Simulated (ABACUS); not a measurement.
**Geometry relaxation, with input and output: RbBr (part 1 of 3)**

RbBr (Fm-3m, 2 atoms in the cell), computed with Kohn-Sham DFT of a periodic cell, PBE, PseudoDojo NC SR 0.4.1 PBE standard, no spin polarisation (ABACUS 3.10.1).

The structure derives from an entry of the Crystallography Open Database.

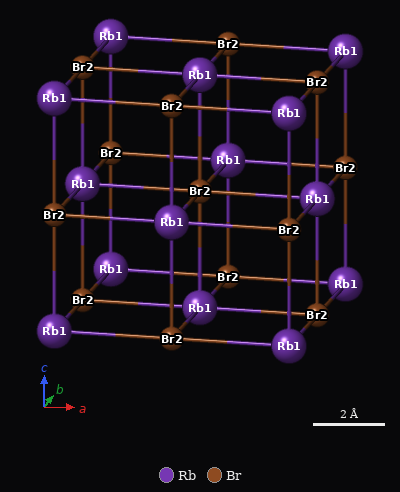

Fig. 1: The starting structure (ball-and-stick view of the cell 4 times as large as that of the calculation, set on its symmetry axes, seen slightly off an axis; atoms are numbered from 1 in the order of the input). Near neighbours in the crystal (not all of them lie inside the picture): Rb has 6 Br at 3.43 Å; Br has 6 Rb at 3.43 Å.

The input
```
INPUT_PARAMETERS
suffix              RbBr
calculation         cell-relax
basis_type          lcao
pseudo_dir          ./
orbital_dir         ./
symmetry            1
dft_functional      pbe
ecutwfc             100
pseudo_rcut         10
nspin               1
nbands              12
ks_solver           genelpa
smearing_method     fd
smearing_sigma      0.00367493
scf_thr             1e-07
scf_nmax            100
mixing_type         broyden
mixing_beta         0.7
cal_force           1
cal_stress          1
out_mul             1
relax_nmax          60
force_thr_ev        0.01
relax_method        cg
out_stru            1
stress_thr          0.2
```

File STRU
```
ATOMIC_SPECIES
Rb 85.4678 Rb.upf
Br 79.9040 Br.upf

NUMERICAL_ORBITAL
Rb_confined-atom_10au_4s3p2d1f.orb
Br_confined-atom_7au_3s3p2d1f.orb

LATTICE_CONSTANT
1.8897261246

LATTICE_VECTORS
0.0000000000 3.4270000000 3.4270000000
3.4270000000 0.0000000000 3.4270000000
3.4270000000 3.4270000000 0.0000000000

ATOMIC_POSITIONS
Direct

Rb
0.0
1
0.0000000000 0.0000000000 0.0000000000 1 1 1

Br
0.0
1
0.5000000000 0.5000000000 0.5000000000 1 1 1
```

File KPT
```
K_POINTS
0
Gamma
6 6 6 0 0 0
```

Machine: 4 threads of AMD EPYC (Zen 4), 16 GiB of memory available, shared host.

Launched with:
```bash
OMP_NUM_THREADS=1 mpirun -np 4 abacus > log
```

Output
```
ABACUS v3.10.1

               Atomic-orbital Based Ab-initio Computation at UStc

 ------------------------------------------------------------------------------------

 READING GENERAL INFORMATION
                           global_out_dir = OUT.RbBr/
                           global_in_card = INPUT
                               pseudo_dir = ./
                              orbital_dir = ./
                                    DSIZE = 4
                                    GSIZE = 1

 READING UNITCELL INFORMATION
                                    ntype = 2
                  lattice constant (Bohr) = 1.88973
              lattice constant (Angstrom) = 1

 READING ATOM TYPE 1
                               atom label = Rb
                      L=0, number of zeta = 4
                      L=1, number of zeta = 3
                      L=2, number of zeta = 2
                      L=3, number of zeta = 1
             number of atom for this type = 1

 READING ATOM TYPE 2
                               atom label = Br
                      L=0, number of zeta = 3
                      L=1, number of zeta = 3
                      L=2, number of zeta = 2
                      L=3, number of zeta = 1
             number of atom for this type = 1

                        TOTAL ATOM NUMBER = 2
DIRECT COORDINATES
    atom                   x                   y                   z     mag                  vx                  vy                  vz
taud_Rb1            0.0000000000        0.0000000000        0.0000000000  0.0000        0.0000000000        0.0000000000        0.0000000000
taud_Br1            0.5000000000        0.5000000000        0.5000000000  0.0000        0.0000000000        0.0000000000        0.0000000000

                          Volume (Bohr^3) = 543.211
                             Volume (A^3) = 80.4955

 Lattice vectors: (Cartesian coordinate: in unit of a_0)
                   +0              +3.427              +3.427
               +3.427                  +0              +3.427
               +3.427              +3.427                  +0
 Reciprocal vectors: (Cartesian coordinate: in unit of 2 pi/a_0)
              -0.1459             +0.1459             +0.1459
              +0.1459             -0.1459             +0.1459
              +0.1459             +0.1459             -0.1459
 The esolver type has been set to : ksdft_lcao

                PAO radial cut off (Bohr) = 10

 Read in pseudopotential file is Rb.upf
                     pseudopotential type = NC
          exchange-correlation functional = PBE
                 nonlocal core correction = 1
                        valence electrons = 9
                                     lmax = 2
                           number of zeta = 3
                     number of projectors = 6
                           L of projector = 0
                           L of projector = 0
                           L of projector = 1
                           L of projector = 1
                           L of projector = 2
                           L of projector = 2
                PAO radial cut off (Bohr) = 10

 Read in pseudopotential file is Br.upf
                     pseudopotential type = NC
          exchange-correlation functional = PBE
                 nonlocal core correction = 1
                        valence electrons = 7
                                     lmax = 2
                           number of zeta = 2
                     number of projectors = 6
                           L of projector = 0
                           L of projector = 0
                           L of projector = 1
                           L of projector = 1
                           L of projector = 2
                           L of projector = 2
     initial pseudo atomic orbital number = 9

 SETUP THE ELECTRONS NUMBER
            electron number of element Rb = 9
      total electron number of element Rb = 9
            electron number of element Br = 7
      total electron number of element Br = 7
            AUTOSET number of electrons:  = 16
                           occupied bands = 8
                                   NLOCAL = 59
                                   NBANDS = 12
                                   NBANDS = 12
                                   NLOCAL = 59

%%%%%%%%%%%%%%%%%%%%%%%%%%%%%%%%%%%%%%%%%%%%%%%%%%%%%%%%%%%%%%%%%%%%%%%%%%%%%%%%%%%%%%%%%%%%%%%%%%%%%%%%%%
 Warning: the number of valence electrons in pseudopotential > 1 for Rb: [Kr] 5s1
 Pseudopotentials with additional electrons can yield (more) accurate outcomes, but may be less efficient.
 If you're confident that your chosen pseudopotential is appropriate, you can safely ignore this warning.
%%%%%%%%%%%%%%%%%%%%%%%%%%%%%%%%%%%%%%%%%%%%%%%%%%%%%%%%%%%%%%%%%%%%%%%%%%%%%%%%%%%%%%%%%%%%%%%%%%%%%%%%%%

 SETUP THE PLANE WAVE BASIS
 energy cutoff for charge/potential (unit:Ry) = 400
            fft grid for charge/potential = [ 60, 60, 60 ]
                        fft grid division = [ 3, 3, 3 ]
        big fft grid for charge/potential = [ 20, 20, 20 ]
                                     nbxx = 2000
                                     nrxx = 54000

 SETUP PLANE WAVES FOR CHARGE/POTENTIAL
                    number of plane waves = 73265
                         number of sticks = 2335

 PARALLEL PW FOR CHARGE/POTENTIAL
     PROC   COLUMNS(POT)             PW
        1            584          18316
        2            584          18316
        3            584          18317
        4            583          18316
 --------------- sum -------------------
        4           2335          73265
                            number of |g| = 566
                                  max |g| = 36.1664
                                  min |g| = 0.0638606

----------- Double Check Mixing Parameters Begin ------------
mixing_type: broyden
mixing_beta: 0.7
mixing_gg0: 1
mixing_gg0_min: 0.1
mixing_ndim: 8
----------- Double Check Mixing Parameters End ------------

 LATTICE VECTORS: (CARTESIAN COORDINATE: IN UNIT OF A0)
                   +0              +3.427              +3.427
               +3.427                  +0              +3.427
               +3.427              +3.427                  +0
                       right hand lattice = 1
                                   NORM_A = 4.84651
                                   NORM_B = 4.84651
                                   NORM_C = 4.84651
                           ALPHA (DEGREE) = 60
                           BETA  (DEGREE) = 60
                           GAMMA (DEGREE) = 60

 The lattice vectors have been changed (STRU_SIMPLE.cif)

(for optimal symmetric configuration:)
                             BRAVAIS TYPE = 3
                     BRAVAIS LATTICE NAME = 03. Cubic F (face-centered)
                                    ibrav = 3
                                    IBRAV = 3
                                  BRAVAIS = FACE CENTERED CUBIC
                       LATTICE CONSTANT A = 6.854
Original cell was already a primitive cell.
                        ROTATION MATRICES = 48
              PURE POINT GROUP OPERATIONS = 48
                   SPACE GROUP OPERATIONS = 48
                              POINT GROUP = O_h
               POINT GROUP IN SPACE GROUP = O_h

 SETUP K-POINTS
                                    nspin = 1
                   Input type of k points = Monkhorst-Pack(Gamma)
                                   nkstot = 216
                       right hand lattice = 1
(for reciprocal lattice: )
                             BRAVAIS TYPE = 2
                     BRAVAIS LATTICE NAME = 02. Cubic I (body-centered)
                                    ibrav = 2
                       right hand lattice = 1
(for k-lattice: )
                             BRAVAIS TYPE = 2
                     BRAVAIS LATTICE NAME = 02. Cubic I (body-centered)
                                    ibrav = 2
                       right hand lattice = 1
                        ROTATION MATRICES = 48
                               nkstot_ibz = 16
K-POINTS REDUCTION ACCORDING TO SYMMETRY
     IBZ    DIRECT_X    DIRECT_Y    DIRECT_Z  WEIGHT  ibz2bz
       1  0.00000000  0.00000000  0.00000000  0.0046       0
       2  0.16666667  0.16666667  0.16666667  0.0370       1
       3  0.33333333  0.33333333  0.33333333  0.0370       2
       4  0.50000000  0.50000000  0.50000000  0.0185       3
       5  0.16666667  0.16666667  0.00000000  0.0278       7
       6  0.33333333  0.33333333  0.16666667  0.1111       8
       7  0.50000000  0.50000000  0.33333333  0.1111       9
       8  0.50000000  0.33333333  0.33333333  0.1111      10
       9  0.33333333  0.16666667  0.16666667  0.0556      11
      10  0.33333333  0.33333333  0.00000000  0.0278      14
      11  0.50000000  0.50000000  0.16666667  0.1111      15
      12 -0.33333333  0.33333333  0.33333333  0.0556      16
      13  0.50000000  0.50000000  0.00000000  0.0139      21
      14  0.50000000  0.33333333  0.16666667  0.1111      51
      15  0.50000000  0.33333333 -0.33333333  0.1111      52
      16  0.50000000  0.33333333 -0.16666667  0.0556      58

                               nkstot now = 16
[... K-POINTS DIRECT COORDINATES: 16 rows ...]

           k-point number in this process = 16
       minimum distributed K point number = 16
[... stars of the k points ...]

[... K-POINTS CARTESIAN COORDINATES: 16 rows ...]

[... K-POINTS DIRECT COORDINATES: 16 rows ...]

 SETUP PLANE WAVES FOR WAVE FUNCTIONS
     energy cutoff for wavefunc (unit:Ry) = 100
              fft grid for wave functions = [ 60, 60, 60 ]
                    number of plane waves = 10969
                         number of sticks = 649

 PARALLEL PW FOR WAVE FUNCTIONS
     PROC   COLUMNS(POT)             PW
        1            163           2745
        2            162           2741
        3            162           2742
        4            162           2741
 --------------- sum -------------------
        4            649          10969

 SET NONLOCAL PSEUDOPOTENTIAL PROJECTORS
 SET NONLOCAL PSEUDOPOTENTIAL PROJECTORS
 max number of nonlocal projetors among all species is 6

 -------------------------------------------
 STEP OF RELAXATION : 1
 -------------------------------------------

 SETUP SEARCHING RADIUS FOR PROGRAM TO SEARCH ADJACENT ATOMS
                  longest orb rcut (Bohr) = 10
   longest nonlocal projector rcut (Bohr) = 1.94
                     search radius (Bohr) = 23.9
              searching radius is (Bohr)) = 23.9
         searching radius unit is (Bohr)) = 1.89
                         PeriodicBoundary = 1
                        Radius(unit:lat0) = 12.6
                                   glayer = [ 5, 5, 5 ]
                             glayer_minus = [ 4, 4, 4 ]

Find the coordinate range of the input atom(unit:lat0).
                                  min_tau = [ -27.4, -27.4, -27.4 ]
                                  max_tau = [ 30.8, 30.8, 30.8 ]
                                BoxNumber = [ 9, 9, 9 ]

 SETUP EXTENDED REAL SPACE GRID FOR GRID INTEGRATION
                          real space grid = [ 60, 60, 60 ]
                 big cell numbers in grid = [ 20, 20, 20 ]
             meshcell numbers in big cell = [ 3, 3, 3 ]
                        extended fft grid = [ 27, 27, 27 ]
                dimension of extened grid = [ 75, 75, 75 ]
                            UnitCellTotal = 125
              Atom number in sub-FFT-grid = 2
    Local orbitals number in sub-FFT-grid = 59
                                ParaV.nnr = 35550
                                 init_chg = atomic

 LCAO ALGORITHM --------------- ION=   1  ELEC=   1--------------------------------

 Density error is 0.0622697834934
----------------------------------------------------------
     Energy           Rydberg                 eV
----------------------------------------------------------
 E_KohnSham     -85.8627931998       -1168.2232337133
 E_Harris       -85.5131352438       -1163.4658931599
 E_Fermi        0.1799097004         2.4477970514
----------------------------------------------------------

 LCAO ALGORITHM --------------- ION=   1  ELEC=   2--------------------------------

 Density error is 0.0267565851719
----------------------------------------------------------
     Energy           Rydberg                 eV
----------------------------------------------------------
 E_KohnSham     -85.8759165587       -1168.4017861704
 E_Harris       -85.9012250162       -1168.7461253998
 E_Fermi        0.1736338609         2.3624098739
----------------------------------------------------------

 LCAO ALGORITHM --------------- ION=   1  ELEC=   3--------------------------------

 Density error is 0.0135313185602
----------------------------------------------------------
     Energy           Rydberg                 eV
----------------------------------------------------------
 E_KohnSham     -85.8765320261       -1168.4101600341
 E_Harris       -85.8629341807       -1168.2251518571
 E_Fermi        0.1769722988         2.4078316522
```

Timing: the PBE cell relaxation behind this (2 atoms in its input) took 31 s of wall time on 4 MPI ranks of AMD EPYC 9R14 (Zen 4). The machine was shared with other jobs.
